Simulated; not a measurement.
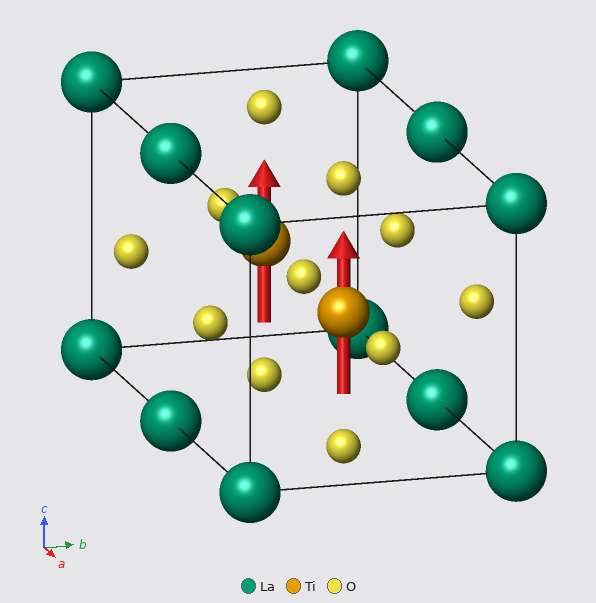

Shown here is a spheres-only view of the crystal, taken slightly off an axis. The edges of the simulation cell are marked. Arrows are the site magnetic moments above 0.25 μB (those induced on non-metal atoms are left out); longer means larger, and red and blue are up and down (without spin-orbit coupling the axis itself is arbitrary).

This is one of several states within 2 meV/atom of each other for LaTiO₃. Theory: DFT, PAW plane waves, r2SCAN+U. Numerical settings: E_cut = 500 eV, 3×6×6 k-mesh, Fermi-Dirac smearing of 0.1 eV, U_eff = 6.17 eV on Ti d, collinear spins.

Describe the spin arrangement.

Answer. Ferromagnetic (within this cell). Site moments: 2 Ti +0.7 μB. The net spin moment of the whole cell is 2.0 μB, including what lies between the atoms and on sites without an arrow.

Shown is a structure as deposited in the Crystallography Open Database, scaled to 96.7 % of the listed volume, as it stood before any relaxation. It was the input of a calculation with the program.

At this level of theory the cell isn't at rest (compressed, at 21 GPa), so its distances can differ from those at equilibrium, the more so the softer the solid, and its magnetic state may change on relaxation.

The run behind this (10 atoms in its input) needed 4 min (wall time) on 2 threads of Arm Neoverse V1, with a peak memory of 1.4 GiB. Command: `dft run input.yaml --threads 2 --pin off --max-ram 5120MiB --backend cpu --events-out ev --progress --plain --runs-dir out`. The host was shared with other jobs. The program was a development build.
